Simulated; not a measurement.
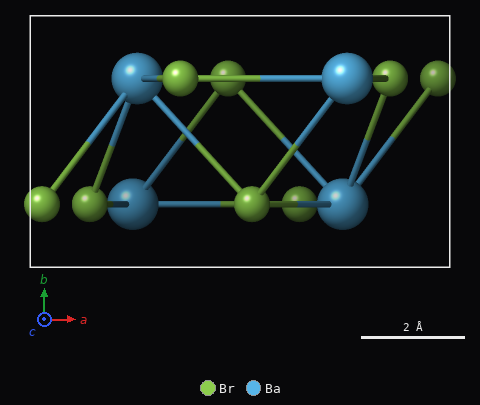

Starting frame of a dynamics run of a 12-atom cell of BaBr2 (set up in Pnma). A ball-and-stick model of the simulation cell, seen along the c axis. Bonds to atoms that aren't drawn are left out.

Method: DFT, PAW plane waves, PBE.

Input file:
```yaml
crystal:
  lattice:
    - [8.192812, 0.0, 0.0]
    - [0.0, 4.906184, 0.0]
    - [0.0, 0.0, 9.819297]
  atoms:
    - { symbol: Br, position: [0.0284, 0.25, 0.8401] }
    - { symbol: Br, position: [0.4716, 0.75, 0.3401] }
    - { symbol: Br, position: [0.5284, 0.25, 0.6599] }
    - { symbol: Br, position: [0.9716, 0.75, 0.1599] }
    - { symbol: Ba, position: [0.2447, 0.25, 0.1149] }
    - { symbol: Ba, position: [0.2553, 0.75, 0.6149] }
    - { symbol: Ba, position: [0.7447, 0.25, 0.3851] }
    - { symbol: Ba, position: [0.7553, 0.75, 0.8851] }
    - { symbol: Br, position: [0.1422, 0.25, 0.4272] }
    - { symbol: Br, position: [0.3578, 0.75, 0.9272] }
    - { symbol: Br, position: [0.6422, 0.25, 0.0728] }
    - { symbol: Br, position: [0.8578, 0.75, 0.5728] }
kpoints:
  mp_grid: { grid: [2, 3, 2] }
magnetization:
  spin_polarized: false
scf:
  occupations: { method: fermi_dirac, width: 0.1 }
hamiltonian:
  pseudopotentials: { kind: paw }
  xc: pbe
basis:
  ecutwfc: 420
md:
  timestep: 1.0
  n_steps: 30
  ensemble: nvt_langevin
  temperature: 100.0
  initial_velocities: maxwell_boltzmann
  seed: 507874
```

Command:
```bash
dft run input.yaml --threads 2 --pin off --max-ram 2560MiB --backend cpu --events-out ev --progress --plain --runs-dir out
```

### What does the trajectory do?

The mean temperature in the second half is 121 K (standard deviation 7 K). The potential energy in the second half lies on average 1.8 meV per atom above the first frame. Root-mean-square distances from the starting positions over the second half, with the common drift of all atoms taken out: Br 0.04 Å, Ba 0.03 Å. The run lasts only 30 fs, too short to tell vibration from diffusion.

Along the run (each row but the first and the last is the mean over the interval that it begins):

```
time (fs)  potential energy (meV/atom)  T (K)
      0.0                          0.0     92
      3.0                          0.2     94
      6.0                          0.3     91
      9.0                          0.4    106
     12.0                          0.6    114
     15.0                          1.0    117
     18.0                          1.3    118
     21.0                          1.7    115
     24.0                          2.2    124
     27.0                          2.7    130
     30.0                          3.0    125
```

The paths of the atoms, magnified 10 times:

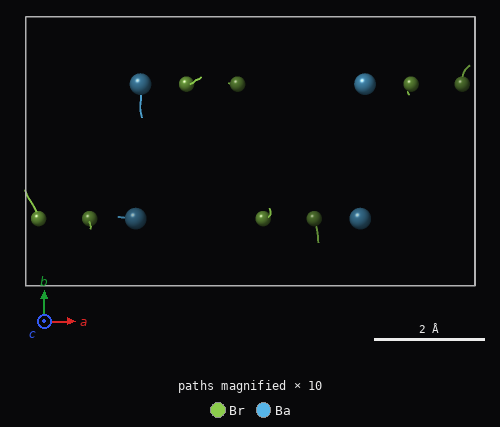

The run behind this (12 atoms in its input) took 4.6 min on 2 threads of Arm Neoverse N1, with a peak memory of 0.76 GiB. The host was shared, and the program was a development build.
